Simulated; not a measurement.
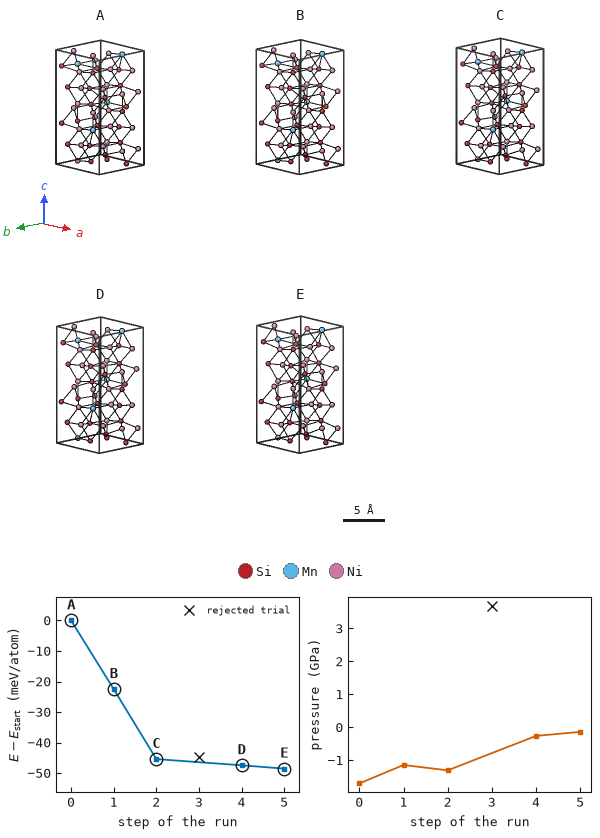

Frames of a relaxation of solid MnSi$_{7}$Ni$_{8}$ (set up in R3), marked on the history of the run. Style: ball-and-stick. Shown: the conventional cell (3 times the calculation's cell), from a free direction. Lengths and directions refer to the drawn axes.

Case: 1 of 8 Si sites taken by Mn, cell and atoms relaxed.

The calculation used DFT PBEsol, scalar-relativistic, plane waves, PAW. Set-up: plane-wave cutoff 420 eV; k-point mesh 8 × 8 × 8; occupations gaussian; smearing width 0.1 eV; collinear spin; cell and atoms relaxed; force threshold 0.015 eV/Å; at most 60 steps.

Q: What happens along the run?

A: The run was cut off at its time limit before the relaxation converged, so the last structure is only a point on the way. Over 4 accepted moves (5 points after the start) the energy falls by 48.5 meV per atom. Largest force component: 1 eV/Å at the start, 0.022 eV/Å at the end. Pressure: −1.70 GPa at the start and −0.14 GPa at the end. The line search rejected the trial step at point 3 of the run, counted from 0. A Ni atom moves most relative to the cell: 0.24 Å along +c. By element the largest moves are Ni 0.24 Å, Si 0.17 Å, Mn 0.05 Å. The volume changes by −0.9 %, with a = b 6.340 → 6.228 Å (−1.8 %), c 15.530 → 15.950 Å (+2.7 %). Some distances before and after: Mn–Ni 2.357 → 2.615 Å, Mn–Si 2.770 → 2.574 Å, Mn–Ni 2.392 → 2.572 Å, Ni–Si 2.392 → 2.566 Å. The space group stays R3 (No. 146). Cost: 21 min on 2 threads of Intel(R) Xeon(R) 6975P-C (Granite Rapids), with other jobs on the host, peak memory 2.8 GiB. From step 0 to 1: a Ni atom moves most (0.05 Å), volume −0.5 %, energy −22.5 meV per atom. From step 1 to 2: a Ni atom moves most (0.11 Å), energy −22.9 meV per atom. From step 2 to 4: a Ni atom moves most (0.03 Å), volume −0.5 %, energy −2.0 meV per atom. From step 4 to 5: a Ni atom moves most (0.05 Å), energy −1.1 meV per atom.
